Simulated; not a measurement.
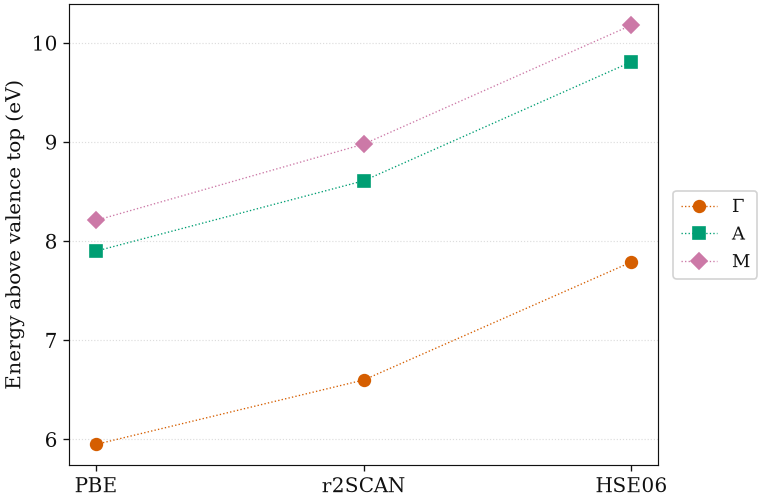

Lowest conduction level at each named k point, counted from the valence-band top at K, by several methods on one cell of SiO$_{2}$, space group P3_221 (No. 154), 9 atoms in the cell, relaxed with r2SCAN; a = 4.919 Å, c = 5.415 Å (hexagonal axes). All runs are without spin-orbit coupling and carry no moments. The names follow the standardised cell of this lattice; in reduced coordinates of the cell that was run, A is (0, 0, 0.5), M is (0.5, 0, 0) and K is (0.333, 0.333, 0). The cell is at 6 GPa in PBE.

| method | program | Γ (eV) | A (eV) | M (eV) |
| --- | --- | --- | --- | --- |
| PBE | unnamed code | 5.95 | 7.90 | 8.21 |
| r2SCAN | unnamed code | 6.60 | 8.61 | 8.98 |
| HSE06 | unnamed code | 7.79 | 9.81 | 10.18 |

Estimate the PBE0 values. It was run as: PBE0, built-in PAW set, 6×6×4 k mesh, 420 eV cutoff, fixed occupations.

PBE0 keeps the long-range exact exchange that HSE06 screens off, so it lies above HSE06, here by 0.76 eV at Γ. PBE0 gives 8.55 eV at Γ, 10.59 eV at A and 10.96 eV at M, which is +2.60 eV from PBE at Γ.

Does PBE0 shift these levels rigidly from PBE?

The shifts are +2.60 eV at Γ, +2.69 eV at A and +2.75 eV at M, and at points that aren't plotted +2.92 eV (L), +2.76 eV (K) and +2.97 eV (H): over the named points that both runs hold, a spread of 0.37 eV on a mean of 2.78 eV, so one shift describes them only roughly.

How do the methods rank at Γ?

From low to high: PBE 5.95, r2SCAN 6.60, HSE06 7.79, PBE0 8.55 eV.

Settings. PBE: built-in PAW set, 6×6×6 k mesh, 420 eV cutoff, Fermi-Dirac smearing of 0.02 eV. r2SCAN: built-in PAW set, 6×6×6 k mesh, 500 eV cutoff, fixed occupations. HSE06: built-in PAW set, 6×6×4 k mesh, 420 eV cutoff, fixed occupations.

r2SCAN, HSE06 and PBE0: the PAW data sets were made with another functional. LDA, GGA and most meta-GGA functionals understate gaps. The names follow the standardised cell of this lattice; in reduced coordinates of the cell that was run, L is (0.5, 0, 0.5), K is (0.333, 0.333, 0) and H is (0.333, 0.333, 0.5).

Wall times with 9 atoms in the input: PBE single point, 4.7 s on 2 threads; r2SCAN single point, 11 s on 2 threads; HSE06 single point, 60 s on one NVIDIA H100 GPU, with 2 threads; PBE0 single point, 4.3 min on 4 threads. They ran on 2 to 4 threads of AMD EPYC (Zen 3) or AMD EPYC 7R13 (Zen 3), plus one NVIDIA H100 GPU for one of the runs. Launch command of the longest: `dft run input.yaml --threads 4 --pin off --max-ram 6451MiB --backend cpu --events-out ev --progress --plain --runs-dir out`. The times give a sense of scale, and aren't a controlled comparison. The hosts were shared, and the program was a development build.
